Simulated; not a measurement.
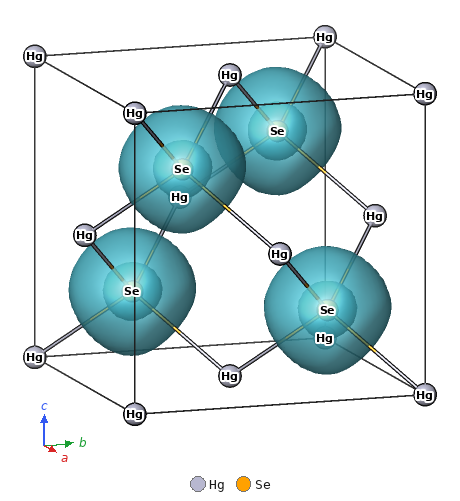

HgSe. Isosurface of the electron localisation function at 0.65 (cyan), seen slightly off an axis. Only the valence region is drawn (cores and ρ < 0.01 e/Å³ removed). Sticks mark near contacts.

Space group F-43m; computed pressure about 8 GPa in this cell.

Level of theory: Kohn-Sham DFT of a periodic cell, HSE06, built-in PAW.

In a PAW calculation such maps are meaningful between the atoms, not at the nuclei.

```yaml
crystal:
  lattice:
    - [5.95392, 0.00000, 0.00000]
    - [0.00000, 0.00000, -5.95392]
    - [0.00000, 5.95392, 0.00000]
  atoms:
    - { symbol: Hg, position: [0.50000, 0.50000, 0.00000] }
    - { symbol: Hg, position: [0.00000, 0.50000, 0.50000] }
    - { symbol: Hg, position: [0.00000, 0.00000, 0.00000] }
    - { symbol: Hg, position: [0.50000, 0.00000, 0.50000] }
    - { symbol: Se, position: [0.75000, 0.75000, 0.25000] }
    - { symbol: Se, position: [0.25000, 0.75000, 0.75000] }
    - { symbol: Se, position: [0.25000, 0.25000, 0.25000] }
    - { symbol: Se, position: [0.75000, 0.25000, 0.75000] }
```

Q: Describe the localisation domains.

A: The ELF exceeds this value in four regions wrapped around Se (the valence shell of each), counted in one cell of 8 atoms. Regions shared between cells count once.

Values along some short contacts:
Hg–Se (2.58 Å): the ELF is about 0.35 at the midpoint and 0.20 at its lowest between the atoms.

Q: Does the calculation make it a metal, or give it a gap?

A: It is gapless in this calculation (a metal or semimetal).

The HSE06 single point behind this (2 atoms in its input) needed 11 s on one NVIDIA H100 GPU, with 2 threads of AMD EPYC 7R13 (Zen 3). The host was shared with other jobs. The program was a development build.
